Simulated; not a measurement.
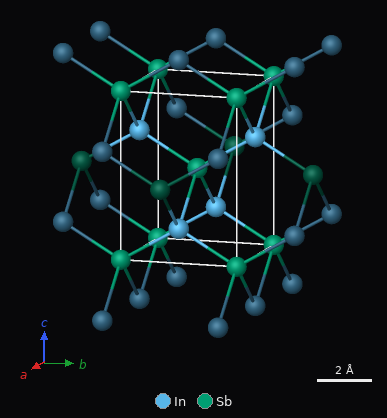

We look at a ball-and-stick model of the crystal slightly off an axis. One conventional unit cell is framed, with atoms on its boundary repeated. Periodic images bonded to atoms of the box are shown as well, in fainter colours.

Caption:

The solid is InSb. The structure has Imm2 (No. 44) symmetry and a body-centred orthorhombic lattice. It has 4 atoms to the cell (2 In, 2 Sb). Each In atom has four Sb in a distorted tetrahedral arrangement at about 2.6 to 3.0 Å around it. Each Sb has four In in a distorted tetrahedral arrangement at about 2.6 to 3.0 Å. The bonds build a three-dimensional framework.

Its origin is a structure as deposited in the Crystallography Open Database. The cell was then strained or its atoms displaced on purpose. It was the input of a calculation with the program.

At this level of theory the run's own cell isn't at rest (force components up to 1.9 eV/Å), so its distances can differ from those at equilibrium, the more so the softer the solid.

Timing: the PBEsol single point behind this (2 atoms in its input) needed 48 s (wall time) on one thread of Intel Xeon at 2.7 GHz, with a peak memory of 0.63 GiB. The host was shared, so the time is rough. The program was a development build.
